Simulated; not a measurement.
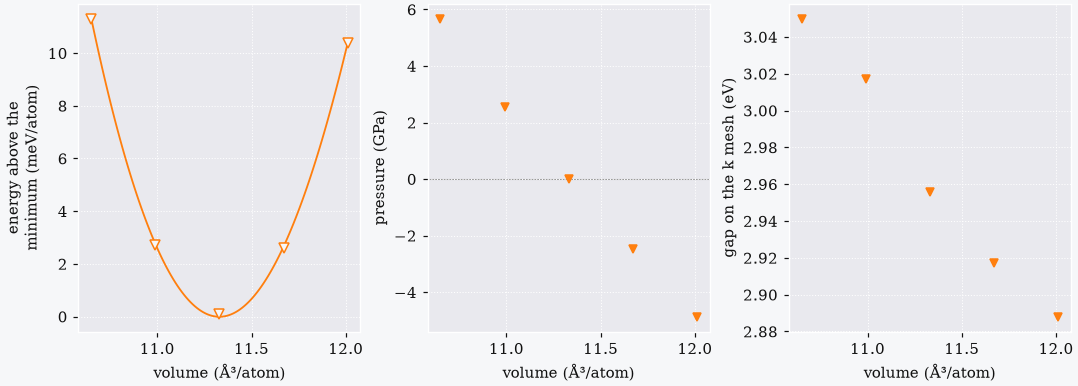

The picture above shows the energy above the minimum, pressure and gap on the k mesh against volume for TiO₂, space group Pnma (No. 62).

Cell as given: a = 9.401 Å, b = 2.959 Å, c = 4.887 Å, α = 90.00°, β = 90.00°, γ = 90.00°; 12 atoms.

Computed with an electronic-structure code: third-order Birch-Murnaghan fit to density functional energies at scaled volumes of the given relaxed cell, shape and atoms relaxed at each volume (as far as symmetry leaves them free); energies count from the fitted minimum; plane waves with PAW datasets, Γ-centred k mesh. Level: r2SCAN, no spin polarisation.

```tsv
setting	value
wave cutoff	500 eV
k mesh	4×8×6
occupations	Gaussian
smearing width	0.02 eV
```

> What equilibrium volume and bulk modulus follow from the curve?

A third-order Birch–Murnaghan fit gives V0 = 11.33 Å³/atom, B0 = 85.3 GPa.

> Read off the course of the pressure.

It falls from 5.68 GPa at volume 10.65 Å³/atom to −4.87 GPa at 12.01 Å³/atom, and changes sign near 11.33 Å³/atom.

Note: pressure derivative unusual.

The computed values:

```
volume (Å³/atom)  energy above the minimum (meV/atom)  pressure (GPa)  gap on the k mesh (eV)
           10.65                                 11.3            5.68                   3.050
           10.99                                  2.7            2.55                   3.017
           11.33                                  0.1            0.02                   2.956
           11.67                                  2.6           -2.46                   2.917
           12.01                                 10.4           -4.87                   2.888
```

Wall times with 12 atoms in the input, where recorded: r2SCAN fixed-volume relaxation (4 runs), 3.5 to 4.8 min each; r2SCAN cell relaxation, 5.8 min. They ran on 2 threads of Arm Neoverse V2. Launch command: `dft run input.yaml --threads 2 --pin off --max-ram 5120MiB --backend cpu --events-out ev --progress --plain --runs-dir out`. This isn't a like-for-like benchmark. The hosts were shared, and the program was a development build.
